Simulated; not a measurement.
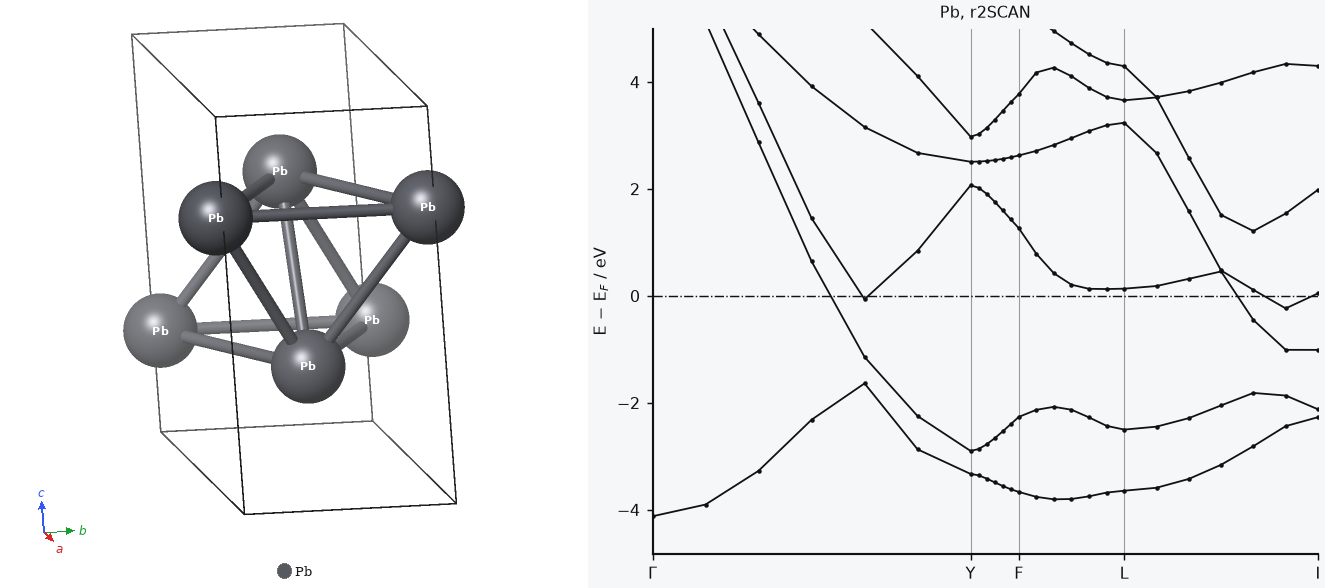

Write a caption that states what the plot shows.

Band structure of Pb, space group C2/m, 2 atoms in the primitive cell (a = 3.51 Å, b = 3.51 Å, c = 6.45 Å, α = 106.51°, β = 106.51°, γ = 59.89°), beside the structure. Computed with an electronic-structure code: r2SCAN, all-electron LAPW, no spin polarisation, no spin-orbit coupling, 9×9×5 k mesh, Fermi-Dirac smearing of 0.05 eV. Energies are counted from the Fermi level. The path has few k points, so lines between them are rough.

A metal: bands cross the Fermi level along this path. At L the nearest levels lie 2.50 eV below and 0.13 eV above the Fermi level.

Spin-orbit coupling is left out, which matters for Pb. This isn't the form of Pb at room conditions, which is fcc. Bands are joined in order of energy, so crossings between the computed points show as kinks or gaps. In reduced coordinates of the cell that was run, Y is (−0.5, −0.5, 0), F is (−0.526, −0.526, 0.17), L is (−0.5, −0.5, 0.5) and I is (−0.686, −0.314, 0.5).

Run time: the r2SCAN band structure behind this (2 atoms in its input) took 25 s of wall time on one thread of Intel Xeon 6975P-C (Granite Rapids), with a peak memory of 0.61 GiB. The host was shared, and the program was a development build.
